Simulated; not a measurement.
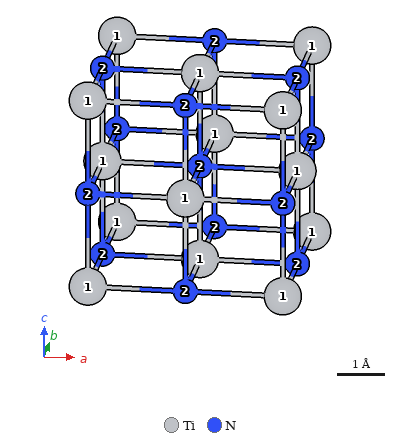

The input geometry (ball-and-stick view of the cell 4 times as large as that of the calculation, set on its symmetry axes, seen at an oblique angle; atoms are numbered from 1 in the order of the input). An atom can appear more than once, as a periodic image. Near neighbours in the periodic cell (some may lie outside the picture): Ti has 6 N at 2.12 Å; N has 6 Ti at 2.12 Å.

TiN: single-point calculation

- system: TiN (Fm-3m, 2 atoms in the cell)
- method: DFT, PBE, PAW with the program's default frozen-core files, fully relativistic files with spin-orbit coupling

The structure derives from an entry of the Crystallography Open Database. It belongs to a series of runs on one base structure; here: spin-orbit coupling on, PAW files. Figures and captions count atoms from 1; the log counts them from 0 in places.

## What the program printed
```
Engine: dft, x86_64-unknown-linux-gnu
Pseudopotentials: kind: paw_fr
Pseudopotential: Ti, paw_fr, valence charge 12, recommended cutoff 420 eV (normal), Ti.paw#standard-fr
Pseudopotential: N, paw_fr, valence charge 5, recommended cutoff 420 eV (normal), N.paw#standard-fr
Functional definition: PBE
  parameter kappa = 0.804
  parameter beta = 0.06672455060314922
  exchange = pbe_x(kappa = kappa, mu = beta*pi^2/3)
  correlation = pbe_c(beta = beta)
non-collinear run that drives no moment, with spin-orbit: no starting moment large enough to seed its density (crystal.atoms[].spin), no starting occupations that ask for one, no magnetisation constraint and no magnetic field, so the semilocal B_xc is pinned to zero
Crystal: 2 atoms, lattice volume = 19.110 Å³
Basis set: ecut = 420 eV, 339 PW (Γ), exchange–correlation on 48×48×48 points (8 copies of the dense FFT grid, shifted against one another)
Bands: 26, of which v1, the nominal top of the filled ones, is band 17 counted from 1 (16 counted from 0)
Symmetry: 48 space group operations + 48 with time reversal
Magnetic group: BNS 225.117 (UNI 1619), of the structure as read, at distance tolerance 2.7e-5 Å
k-points: 84 of 2197
Projection manifold: j_resolved (fully-relativistic pseudo-atomic orbitals)
Non-local potential: Ti, projectors of the file, l = 0: 3, l = 1: 4, l = 2: 6, l = 3: 2
Non-local potential: N, projectors of the file, l = 0: 2, l = 1: 4, l = 2: 2
PAW form: soft (Blöchl's): semilocal exchange-correlation on the pseudo side does not see the compensation charge
PAW one-centre angular grid: Ti, 590 points (default); XC on 96 Gauss nodes
PAW one-centre angular grid: N, 110 points (default); XC on 64 Gauss nodes
Initial density: superposition of atomic densities (chi_scale 0.1, normalization cell, long waves kept (reshape's long-wave potential 0.00 eV rms))
Initial wavefunctions: pseudopotential atomic-orbital guess
Functional: x = pbe(κ = 0.804, μ = 0.2195149727645171), c = pbe(β = 0.06672455060314922)
SCF iter   1: F=—  HF=-2887.439298 eV  |F-HF|=—  |Δ(HF+E_count)|=         —  Δρ=7.65e-2  dr2=1.41e0  dr2_m=0.00e0 (ungated)  ethr=3.10e-3  |M|=0.00e0 ∫|m|=0.00e0 μB  |m|>n=0.0e0 m-floor=0.0e0 τ_xc=0.0e0  β_m=0.30  ⟨swp⟩=6.6  Hψ=5377  notcnv=0
preconditioner: auto → none  [metal: Δε(μ)=0.017 eV  Ē_g=10.276 eV  σ=0.050 eV  W_gap=0.08  n_scr=8 (ndim 8)  ℏωp=25.5 eV  f_vac=0.000  D(μ)=0.82/eV (n_scr^D=8)  sad-step TF]
SCF iter   2: F=—  HF=-2887.212319 eV  |F-HF|=—  |Δ(HF+E_count)|=   2.27e-1  Δρ=3.63e-2  dr2=2.66e-1  dr2_m=0.00e0 (ungated)  ethr=3.10e-3  |M|=0.00e0 ∫|m|=0.00e0 μB  |m|>n=0.0e0 m-floor=0.0e0 τ_xc=0.0e0  β_m=0.40  ⟨swp⟩=2.1  Hψ=1720  notcnv=0  defer=184
SCF iter   3: F=—  HF=-2887.181113 eV  |F-HF|=—  |Δ(HF+E_count)|=   3.12e-2  Δρ=1.66e-2  dr2=2.20e-2  dr2_m=0.00e0 (ungated)  ethr=1.57e-3  |M|=0.00e0 ∫|m|=0.00e0 μB  |m|>n=0.0e0 m-floor=0.0e0 τ_xc=0.0e0  β_m=0.66  ⟨swp⟩=2.1  Hψ=1529  notcnv=0  defer=184
SCF iter   4: F=—  HF=-2887.183702 eV  |F-HF|=—  |Δ(HF+E_count)|=   2.59e-3  Δρ=1.63e-3  dr2=5.87e-4  dr2_m=0.00e0 (ungated)  ethr=1.29e-4  |M|=0.00e0 ∫|m|=0.00e0 μB  |m|>n=0.0e0 m-floor=0.0e0 τ_xc=0.0e0  β_m=0.75  ⟨swp⟩=2.9  Hψ=1743  notcnv=0  defer=186
SCF iter   5: F=—  HF=-2887.183631 eV  |F-HF|=—  |Δ(HF+E_count)|=   7.11e-5  Δρ=5.20e-4  dr2=5.55e-5  dr2_m=0.00e0 (ungated)  ethr=3.45e-6  |M|=0.00e0 ∫|m|=0.00e0 μB  |m|>n=0.0e0 m-floor=0.0e0 τ_xc=0.0e0  β_m=0.69  ⟨swp⟩=2.1  Hψ=1418  notcnv=0  defer=186
SCF iter   6: F=—  HF=-2887.183623 eV  |F-HF|=—  |Δ(HF+E_count)|=   7.99e-6  Δρ=1.26e-4  dr2=2.82e-6  dr2_m=0.00e0 (ungated)  ethr=3.27e-7  |M|=0.00e0 ∫|m|=0.00e0 μB  |m|>n=0.0e0 m-floor=0.0e0 τ_xc=0.0e0  β_m=0.72  ⟨swp⟩=1.8  Hψ=1283  notcnv=0  defer=186
SCF iter   7: F=-2887.183623 eV  HF=-2887.183623 eV  |F-HF|=1.14e-8  |Δ(HF+E_count)|=   1.52e-7  Δρ=1.15e-5  dr2=1.79e-8  dr2_m=0.00e0 (ungated)  ethr=5.88e-10  |M|=0.00e0 ∫|m|=0.00e0 μB  |m|>n=0.0e0 m-floor=0.0e0 τ_xc=0.0e0  ⟨swp⟩=9.7  Hψ=6508  notcnv=0
SCF 1 converged in 7 iterations: F = -2887.183623 eV  dr2 = 1.79e-8
  greatest PAW one-centre occupation: 0.999 electrons in one spin orbital (limit 2), on the Ti atom at site 0 (counted from 0), in its partial waves of l = 0
```

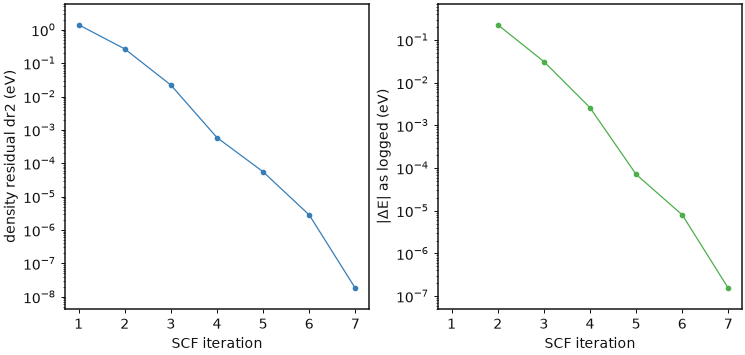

Convergence of the self-consistent field: density residual dr2 and size of the energy change against the SCF iteration. The residual falls at every step.

```
NSCF: frozen V_eff on 36 k-points
SCF converged after 7 iterations
Magnetization: |M| = 0.0000 μB,  M = (+0.0000, +0.0000, +0.0000) μB
Absolute magnetization: 0.0000 μB (∫|m|)
  site 0: m = (+0.0000, +0.0000, +0.0000) μB, |m| = 0.0000 μB  (R = 0.88 Å)
  site 1: m = (+0.0000, +0.0000, +0.0000) μB, |m| = 0.0000 μB  (R = 0.88 Å)
Free energy (F): -2887.183623 eV
Harris-Foulkes:  -2887.183623 eV  (|F-HF|=1.14e-8)
Internal energy: -2887.176712 eV  (E = F + TS)
E sigma→0 (E₀):  -2887.180167 eV
Entropy (-TS):   -0.006912 eV (-3.456 meV/atom)
Fermi energy:    17.139883 eV
--- Per-component energies (eV) ---
  E_band       = -92.460319
  E_kinetic    = 406.473303
  E_local      = -789.258873  (includes V_loc(G=0)·N_el)
  E_nonlocal   = 51.272490
  E_hartree    = 314.581481
  E_xc         = -159.807265
  E_vxc        = -201.459237  (∫ρ·V_xc dr)
  E_paw        = -1174.097617  (= ΣΔE_a)
  E_vpaw       = -188.654108  (= ΣTr[D̂ρ^β])
  E_aug_tail   = 0.000216  (compensation charges beyond the density's cutoff)
  E_ewald      = -1536.340447
  E_smearing   = -0.006912  (= −TS)
  E_closure    = 0.000000  (closes the sum)
  Σ components = -2887.183623   (vs F -2887.183623, Δ=0.00e0)
--- Forces (eV/Å), atoms counted from 1 ---
  atom   1  Ti    -0.00000000     0.00000000     0.00000000
  atom   2  N      0.00000000     0.00000000     0.00000000
  max |Σ_I F_I| component: 7.69e-30 eV/Å
--- Stress (GPa, compression-positive) ---
        0.553018       0.000000      -0.000000
        0.000000       0.553018      -0.000000
       -0.000000       0.000000       0.553018
  P = ⅓ Tr σ = 0.5530 GPa (5.530 kbar)
--- PAW observables at the nuclei: V_zz in 10²¹ V/m², potentials from the cell's mean, atoms counted from 1 ---
  atom   1  Ti V_zz =    +0.000000   η = 0.0000   by run symmetry: forbidden
            electrostatic potential = -2534.210396 V   contact ρ = 56798.971108 e/Å³
  atom   2  N  V_zz =    +0.000000   η = 0.0000   by run symmetry: forbidden
            electrostatic potential = -522.037783 V   contact ρ = 1414.756099 e/Å³
--- Band table (eV; the first three rows and the last of 84) ---
  k-point 0: bands = ["-40.7293", "-40.7293", "-17.1654", "-17.1654", "-16.5008", "-16.5008", "-16.5008", "-16.5008", "-0.0045", "-0.0045", "15.0329", "15.0329", "15.0672", "15.0672", "15.0672", "15.0672", "16.4870", "16.4870", "16.4870", "16.4870", "16.5127", "16.5127", "17.6926", "17.6926", "17.6926", "17.6926"]
  k-point 1: bands = ["-40.7238", "-40.7238", "-17.1802", "-17.1802", "-16.5280", "-16.5280", "-16.5041", "-16.5041", "0.1108", "0.1108", "14.4191", "14.4191", "14.5782", "14.5782", "14.5924", "14.5924", "16.6545", "16.6545", "16.6622", "16.6622", "16.8090", "16.8090", "18.1911", "18.1911", "18.1914", "18.1914"]
  k-point 2: bands = ["-40.7085", "-40.7085", "-17.2252", "-17.2252", "-16.5977", "-16.5977", "-16.5130", "-16.5130", "0.4399", "0.4399", "13.2028", "13.2028", "13.7449", "13.7449", "13.7536", "13.7536", "16.9929", "16.9929", "16.9964", "16.9964", "17.2444", "17.2444", "19.2393", "19.2393", "19.2397", "19.2397"]
  k-point 83: bands = ["-40.6021", "-40.6021", "-17.4802", "-17.4802", "-16.8823", "-16.8823", "-16.7634", "-16.7634", "1.8772", "1.8772", "11.3330", "11.3330", "11.7215", "11.7215", "11.9003", "11.9003", "17.7553", "17.7553", "18.2870", "18.2870", "19.4928", "19.4928", "20.2529", "20.2529", "21.0590", "21.0590"]
```

## File v_z.tsv
```
# z_ang	v_es[eV]	v_tot[eV]	b_x[eV]	b_y[eV]	b_z[eV]
# format = dft-planar-average/11
# xc	pbe
# density_cutoff_ev	1680
# datasets	Ti=:simpson_from_first_knot:soft	N=:simpson_from_first_knot:soft
# lattice	0.000000000	2.122000000	2.122000000
# lattice	2.122000000	0.000000000	2.122000000
# lattice	2.122000000	2.122000000	0.000000000
# sites	2
# site	22	0.000000000	0.000000000	0.000000000
# site	7	2.122000000	2.122000000	2.122000000
0.000000	3.892359e0	-8.968234e0	0.000000e0	0.000000e0	0.000000e0
0.125040	4.054248e0	-8.794459e0	0.000000e0	0.000000e0	0.000000e0
0.250080	4.532328e0	-8.276967e0	0.000000e0	0.000000e0	0.000000e0
0.375120	5.297370e0	-7.439001e0	0.000000e0	0.000000e0	0.000000e0
0.500160	6.316431e0	-6.323552e0	0.000000e0	0.000000e0	0.000000e0
0.625200	7.368203e0	-5.175988e0	0.000000e0	0.000000e0	0.000000e0
0.750240	8.137775e0	-4.324699e0	0.000000e0	0.000000e0	0.000000e0
0.875280	8.511651e0	-3.897354e0	0.000000e0	0.000000e0	0.000000e0
1.000320	8.511249e0	-3.897162e0	0.000000e0	0.000000e0	0.000000e0
1.125360	8.194680e0	-4.271690e0	0.000000e0	0.000000e0	0.000000e0
1.250400	7.673349e0	-4.893175e0	0.000000e0	0.000000e0	0.000000e0
1.375441	7.197640e0	-5.476483e0	0.000000e0	0.000000e0	0.000000e0
1.500481	7.016323e0	-5.707246e0	0.000000e0	0.000000e0	0.000000e0
1.625521	7.197640e0	-5.476483e0	0.000000e0	0.000000e0	0.000000e0
1.750561	7.673349e0	-4.893175e0	0.000000e0	0.000000e0	0.000000e0
1.875601	8.194680e0	-4.271690e0	0.000000e0	0.000000e0	0.000000e0
2.000641	8.511249e0	-3.897162e0	0.000000e0	0.000000e0	0.000000e0
2.125681	8.511651e0	-3.897354e0	0.000000e0	0.000000e0	0.000000e0
2.250721	8.137775e0	-4.324699e0	0.000000e0	0.000000e0	0.000000e0
2.375761	7.368203e0	-5.175988e0	0.000000e0	0.000000e0	0.000000e0
2.500801	6.316431e0	-6.323552e0	0.000000e0	0.000000e0	0.000000e0
2.625841	5.297370e0	-7.439001e0	0.000000e0	0.000000e0	0.000000e0
2.750881	4.532328e0	-8.276967e0	0.000000e0	0.000000e0	0.000000e0
2.875921	4.054248e0	-8.794459e0	0.000000e0	0.000000e0	0.000000e0
```

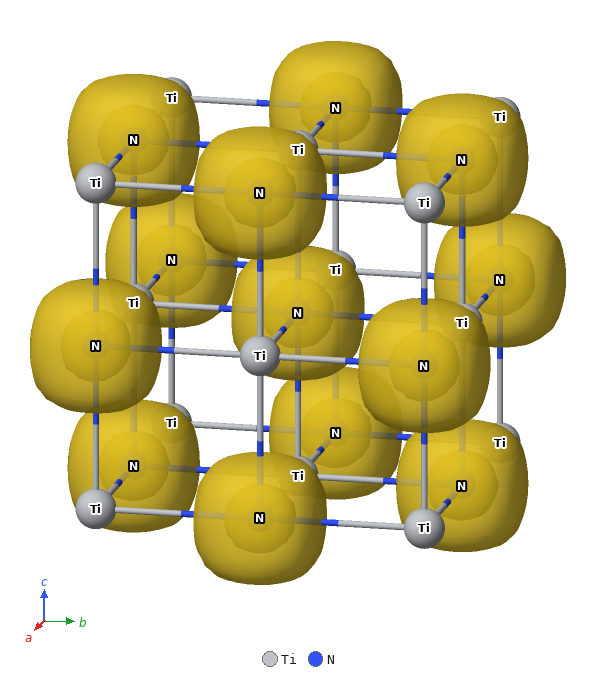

Isosurface of the ELF at 0.7 (yellow), seen slightly off an axis. Only the valence region is drawn (cores and ρ < 0.01 e/Å³ removed). Sticks mark near contacts. The outline is the cell set on symmetry axes. Along the contacts the grid gives the following. Ti–N (2.12 Å): the ELF is about 0.20 at the midpoint; no shared pair; the contact is polar. The plotted fields are those of the smooth pseudo-waves, so they aren't physical inside the PAW spheres.

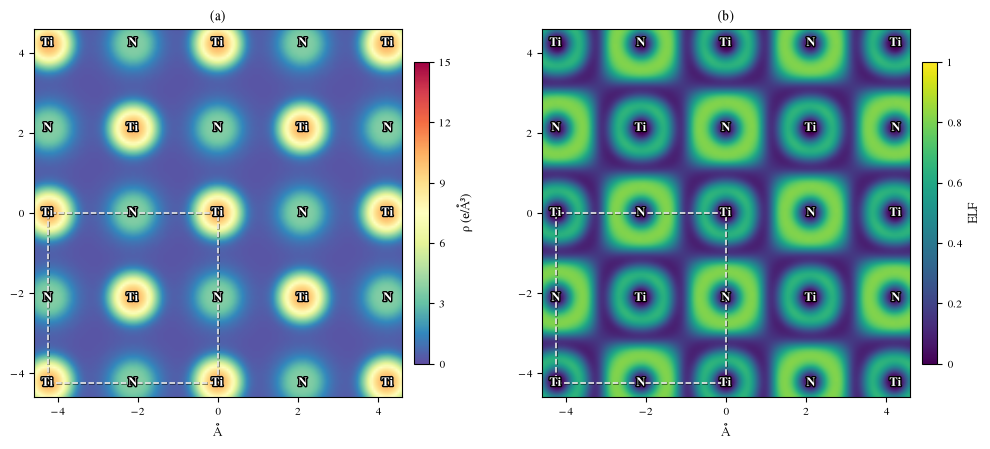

(a) valence pseudo-density; (b) ELF on the (010) plane of the conventional cell. Ti–N (2.12 Å): ρ is about 0.51 e/Å³ halfway; the ELF is about 0.20 at the midpoint (no shared pair; the contact is polar). Away from the nuclei the density in this plane falls to 0.19 e/Å³ at its lowest. The strong features right at Ti lie inside the PAW spheres (semicore, d or f shells) and say nothing about bonding.

The run was set up as follows.

## The input
```yaml
crystal:
  lattice:
    - [0.0, 2.122, 2.122]
    - [2.122, 0.0, 2.122]
    - [2.122, 2.122, 0.0]
  atoms:
    - { symbol: Ti, position: [0.0, 0.0, 0.0] }
    - { symbol: "N", position: [0.5, 0.5, 0.5] }
kpoints:
  mp_grid: { grid: [13, 13, 13] }
  band_path:
    path:
      - [0.0, 0.0, 0.0]
      - [0.5, 0.0, 0.5]
      - [0.625, 0.25, 0.625]
      - [0.375, 0.375, 0.75]
      - [0.0, 0.0, 0.0]
      - [0.5, 0.5, 0.5]
      - [0.5, 0.25, 0.75]
      - [0.5, 0.0, 0.5]
    npoints: 5
scf:
  occupations: { method: fermi_dirac, width: 0.05 }
hamiltonian:
  xc: pbe
  pseudopotentials: { kind: paw_fr }
output:
  forces: true
  stress: true
  eigenvalues: true
  efg: { contact_densities: true }
  write_density: true
  write_potential: true
  elf: true
  volumetric_format: npy
magnetization:
  noncollinear: true
  spin_orbit: true
```

Command:
```bash
dft run input.yaml --threads 1 --pin off --max-ram 2048MiB --backend cpu --events-out ev --progress --plain --runs-dir out
```

## Key numbers

```csv
quantity,value
outcome,converged
space group (tolerance 0.01 Å),Fm-3m (225)
electrons treated,17
free energy,−2887.1836 eV
Fermi energy,17.140 eV
net moment of the cell,0.00 μB
integrated absolute moment,0.00 μB
pressure,0.55 GPa
field gradient V_zz (10²¹ V/m²),zero at all sites
largest force (length of the vector),under 0.001 eV/Å
hardware,"1 thread of Intel Xeon @ 2.50GHz (Skylake/Cascade Lake), 32 GiB of memory available, shared host"
wall time,14 s
peak memory,0.55 GiB
```
